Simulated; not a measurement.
## A series of single points on NbRu

System: NbRu (Pm-3m, 2 atoms in the cell).
Method: Kohn-Sham DFT of a periodic cell, PBE, built-in PAW, no spin polarisation.

The 6 runs differ only in the geometry, by an even scaling of the cell at fixed fractional positions. The structure derives from an entry of the Crystallography Open Database.

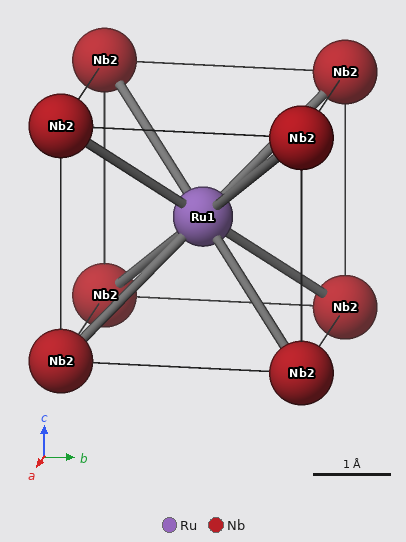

Figure 1. The structure of run 4 (ball-and-stick view of the cell of the calculation, seen slightly off an axis; atoms are numbered from 1 in the order of the input).

### Input of run 4
```yaml
crystal:
  lattice:
    - [3.184, 0.0, 0.0]
    - [0.0, 3.184, 0.0]
    - [0.0, 0.0, 3.184]
  atoms:
    - { symbol: Ru, position: [0.5, 0.5, 0.5] }
    - { symbol: Nb, position: [0.0, 0.0, 0.0] }
hamiltonian:
  xc: pbe
  pseudopotentials: { kind: paw }
kpoints:
  mp_grid: { grid: [8, 8, 8] }
scf:
  occupations: { method: fermi_dirac, width: 0.05 }
output:
  forces: true
  stress: true
  eigenvalues: true
```

Command:
```bash
dft run input.yaml --threads 1 --pin off --max-ram 2560MiB --backend cpu --events-out ev --progress --plain --runs-dir out
```

Run 5 differs from it as follows:
```diff
-    - [3.184, 0.0, 0.0]
-    - [0.0, 3.184, 0.0]
-    - [0.0, 0.0, 3.184]
+    - [3.2050867072, 0.0, 0.0]
+    - [0.0, 3.2050867072, 0.0]
+    - [0.0, 0.0, 3.2050867072]
```

### Results, with one run withheld

```csv
run,volume per atom (Å³),"free energy per atom, from the lowest run given (meV)",pressure (GPa)
1,15.171,32.53,13.66
2,15.494,10.96,7.85
3,15.817,0.49,2.63
4,16.139,0.00,−2.07
5,16.462,?,?
6,16.785,25.04,−10.08
```

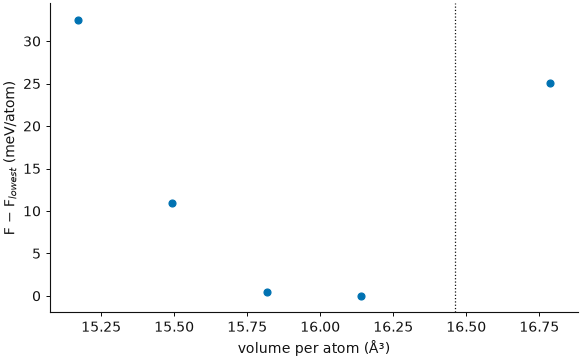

Figure 2. Free energy per atom of the runs given; the dotted line marks run 5.

What should run 5 give?

A cubic polynomial in V^(−2/3) (the Birch–Murnaghan form), fitted to the 5 runs given, misses them by under 0.01 meV per atom. With x = V^(−2/3) − 0.15838 Å⁻², it reads F = −0.18951 + 1775 x + 1.0485e+06 x² + 7.8101e+05 x³ (meV per atom). At run 5 it gives 8.48 meV per atom, and the run itself gives 8.49. The slope of the fit gives a pressure −dF/dV of −6.28 GPa there, and the run prints −6.29 GPa. The fit has its minimum at 15.994 Å³ per atom, where V d²F/dV² gives 231 GPa: the bulk modulus at this level, since symmetry fixes the shape and the positions.

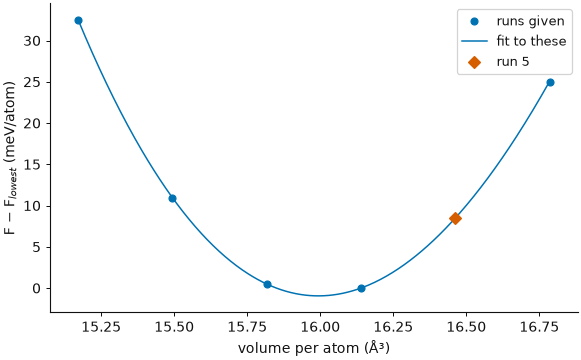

Figure 3. The fit and the withheld run.

### Output, shortened to warnings, some set-up lines, iterations and results (run 5)
```
Basis set: ecut = 420 eV, 619 PW (Γ), exchange–correlation on 48×48×48 points (8 copies of the dense FFT grid, shifted against one another)
Symmetry: 48 space group operations
k-points: 35 of 512
Initial density: superposition of atomic densities (neutral atoms: chi_scale 0, normalization atom), corrected by the library's trained network
[...]
SCF iter   1: F=—  HF=-10431.283736 eV  |F-HF|=—  |Δ(HF+E_count)|=         —  Δρ=5.14e-3  dr2=1.16e-2  ethr=1.77e-3  ⟨swp⟩=5.1  Hψ=2762  notcnv=0
SCF iter   2: F=—  HF=-10431.284657 eV  |F-HF|=—  |Δ(HF+E_count)|=   9.21e-4  Δρ=3.69e-3  dr2=7.43e-3  ethr=4.00e-5  ⟨swp⟩=2.1  Hψ=1147  notcnv=0
SCF iter   3: F=—  HF=-10431.284205 eV  |F-HF|=—  |Δ(HF+E_count)|=   4.52e-4  Δρ=7.93e-4  dr2=8.22e-5  ethr=2.56e-5  ⟨swp⟩=1.0  Hψ=666  notcnv=0
SCF iter   4: F=—  HF=-10431.284220 eV  |F-HF|=—  |Δ(HF+E_count)|=   1.53e-5  Δρ=1.92e-4  dr2=1.88e-5  ethr=2.83e-7  ⟨swp⟩=2.2  Hψ=1062  notcnv=0
SCF iter   5: F=—  HF=-10431.284219 eV  |F-HF|=—  |Δ(HF+E_count)|=   1.33e-6  Δρ=6.24e-5  dr2=1.69e-6  ethr=6.47e-8  ⟨swp⟩=1.5  Hψ=751  notcnv=0
SCF iter   6: F=-10431.284219 eV  HF=-10431.284219 eV  |F-HF|=2.81e-8  |Δ(HF+E_count)|=   1.78e-7  Δρ=1.02e-5  dr2=3.61e-8  ethr=3.45e-10  ⟨swp⟩=3.0  Hψ=2516  notcnv=0
SCF 1 converged in 6 iterations: F = -10431.284219 eV  dr2 = 3.61e-8
SCF converged after 6 iterations
Free energy (F): -10431.284219 eV
Harris-Foulkes:  -10431.284219 eV  (|F-HF|=2.81e-8)
Internal energy: -10431.251564 eV  (E = F + TS)
E sigma→0 (E₀):  -10431.267891 eV
Entropy (-TS):   -0.032654 eV (-16.327 meV/atom)
Fermi energy:    20.038700 eV
--- Per-component energies (eV) ---
  E_band       = -165.384782
  E_kinetic    = 906.841152
  E_local      = -2131.169287  (includes V_loc(G=0)·N_el)
  E_nonlocal   = 461.934672
  E_hartree    = 688.766523
  E_xc         = -365.469748
  E_vxc        = -451.269852  (∫ρ·V_xc dr)
  E_paw        = -6533.959329  (= ΣΔE_a)
  E_vpaw       = -329.258261  (= ΣTr[D̂ρ^β])
  E_aug_tail   = -0.000175  (compensation charges beyond the density's cutoff)
  E_ewald      = -3458.195373
  E_smearing   = -0.032654  (= −TS)
  E_closure    = -0.000000  (closes the sum)
  Σ components = -10431.284219   (vs F -10431.284219, Δ=0.00e0)
--- Forces (eV/Å), atoms counted from 1 ---
  atom   1  Ru     0.00000000    -0.00000000    -0.00000000
  atom   2  Nb    -0.00000000    -0.00000000    -0.00000000
  max |Σ_I F_I| component: 2.34e-29 eV/Å
--- Stress (GPa, compression-positive) ---
       -6.285676      -0.000000      -0.000000
        0.000000      -6.285676       0.000000
        0.000000       0.000000      -6.285676
  P = ⅓ Tr σ = -6.2857 GPa (-62.857 kbar)
```

Cost: 6 timed runs behind this (PBE single point; inputs of 2 atoms) took 0.85 to 1.3 s of wall time each (median 1 s), on one thread of Intel Xeon at 2.3 GHz. The hosts were shared with other jobs. The program was a development build.
